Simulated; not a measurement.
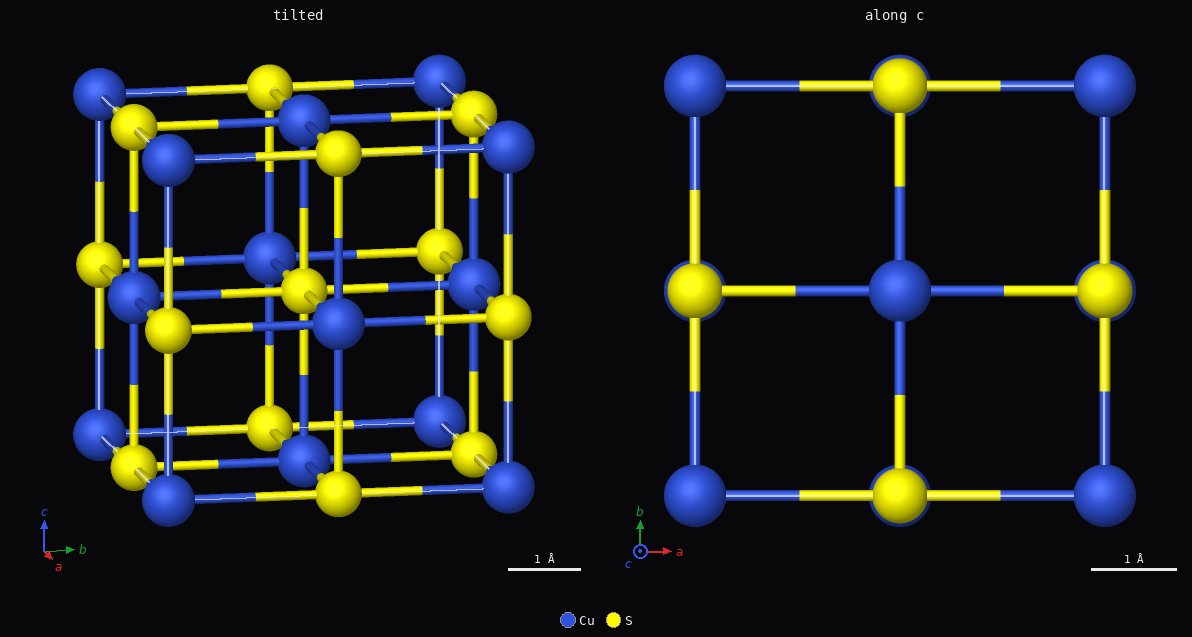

The image is a ball-and-stick drawing of a crystal, viewed slightly off an axis and along the c axis. Lines trace the edges of the conventional unit cell. Cell: a = 4.86 Å, b = 4.86 Å, c = 4.86 Å, α = 90.00°, β = 90.00°, γ = 90.00°.

The structure comes from a structure listed in the Materials Project. Earlier steps of the study may have refined or changed the cell and positions. It went into a calculation with the program.

> Notes on the structure:

Its composition is CuS. It belongs to space group Fm-3m (No. 225) and has a face-centred cubic lattice. The prototype is rock salt (NaCl type). In the cell are 4 Cu, 4 S, which makes 4 formula units. Cu is surrounded by six S in an octahedral arrangement at about 2.4 Å. The neighbours of S are six Cu in an octahedral arrangement at about 2.4 Å. The bonds build a three-dimensional framework.

Setup: unnamed code, DFT r2SCAN, scalar-relativistic, plane waves, PAW; E_cut = 500 eV, k-points about 0.16 Å⁻¹ apart, Gaussian smearing of 0.1 eV, no spin polarisation.

> Does it come out as a metal, or with a gap?

No gap: in this calculation bands cross the Fermi level.

> State the Bader charges by element.

Cu +0.72 e; S -0.72 e.

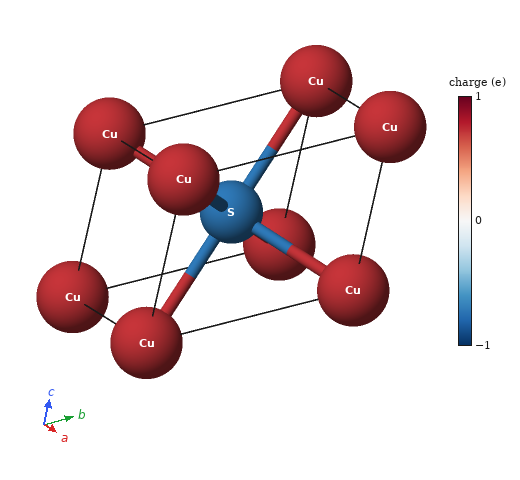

The atoms coloured by those charges. The run's cell of 2 atoms is drawn, so axes and origin can differ from the first picture.

> Has the structure come to rest?

Yes. All forces vanish to within 0.01 eV/Å. The pressure is 0.0 GPa, close to zero.

The r2SCAN single point behind this (2 atoms in its input) took 26 s of wall time on one thread (processor not recorded). The program was a development build.
